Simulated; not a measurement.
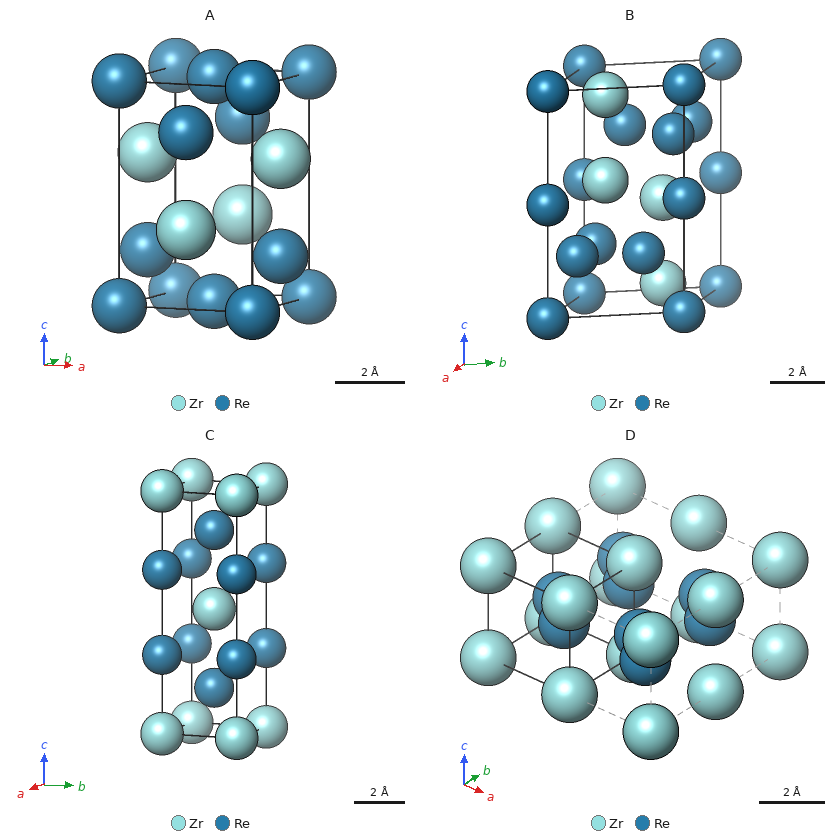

Four structures of ZrRe2, each relaxed to rest (conventional cells in solid outline, small ones repeated, each panel with its own scale). Method: DFT PBE, scalar-relativistic, plane waves, PAW, without spin polarisation.

What are the structures shown?

A: 6 atoms a cell on a primitive tetragonal lattice, P4/nmm; B: 12 atoms a cell on a primitive hexagonal lattice, P6_3/mmc; C: 6 atoms a cell on a body-centred tetragonal lattice, I4/mmm; D: AlB₂ type, P6/mmm.

Which of these is lowest in energy, and how far above it do the others lie?

B, then C (+291 meV/atom), A (+491 meV/atom) and D (+611 meV/atom), energies at zero smearing.

Collect the results in a table.

| panel | structure | E − E(lowest) (meV/atom) | volume (Å³/atom) | gap (eV) |
| --- | --- | --- | --- | --- |
| B | P6_3/mmc | 0 | 17.6 | metal |
| C | I4/mmm | 291 | 17.0 | metal |
| A | P4/nmm | 491 | 19.3 | metal |
| D | P6/mmm | 611 | 17.5 | metal |

Some of these may be structure types tried for this composition rather than known phases, and the most stable form need not be among them. Gaps are taken on the k-mesh, the band path or extra points of each run.

Timing: 4 timed runs behind this (PBE cell relaxation; inputs of 3 to 12 atoms) needed 35 s to 7.3 min of wall time each, on one thread of various Arm Neoverse and Intel Xeon processors. Launch command: `dft run input.yaml --threads 1 --pin off --max-ram 2560MiB --backend cpu --events-out ev --progress --plain --runs-dir out`. The hosts were shared, and the program was a development build.
